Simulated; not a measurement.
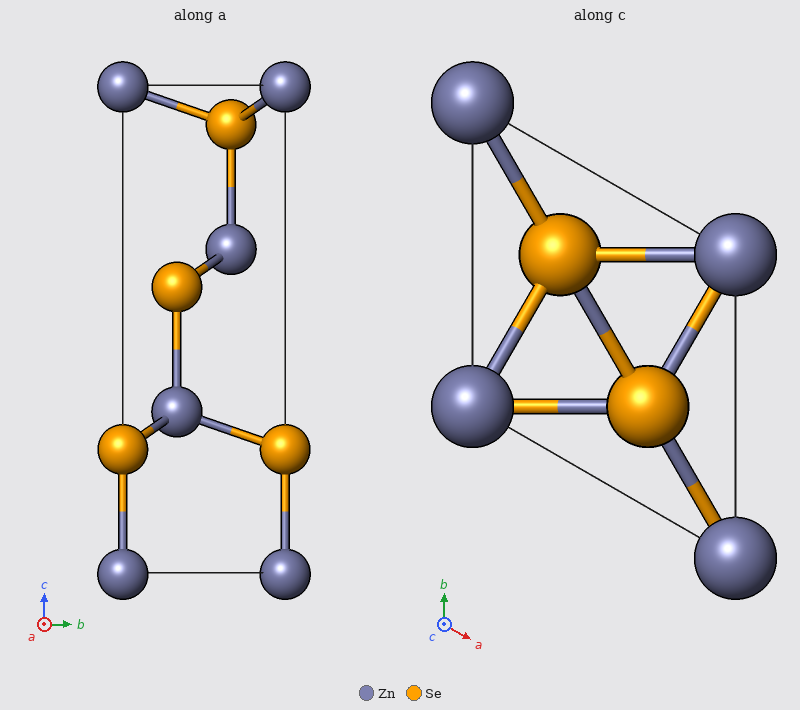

The figure gives a ball-and-stick picture of the atoms, viewed along the a axis and along the c axis. Thin lines show the conventional unit cell, with boundary atoms drawn in all their periodic places.

ZnSe, space group R3m (No. 160), a = 3.91 Å, b = 3.91 Å, c = 10.18 Å, α = 90.00°, β = 90.00°, γ = 120.00°.

All computed values are from DFT PBE, scalar-relativistic, plane waves, PAW. Settings: 420 eV cutoff, k-points about 0.24 Å⁻¹ apart, Gaussian smearing of 0.02 eV, no spin polarisation.

### What is the band gap, if any?

A semiconductor at this level, with a gap of 1.31 eV on the k-mesh (the true edges may lie between mesh points, so the gap can be somewhat smaller).

### State the hydrostatic pressure.

The computed pressure is 3.8 GPa (compressed: it would expand).

The structure was taken from a structure as deposited in the Crystallography Open Database. The cell was then strained or its atoms displaced on purpose. A calculation with the program used it as input.

Run time: the PBE single point behind this (2 atoms in its input) took 11 s of wall time on one thread (processor not recorded). The command was `dft run input.yaml --threads 1 --pin off --max-ram 1331MiB --backend cpu --events-out ev --progress --plain --runs-dir out`. The program was a development build.
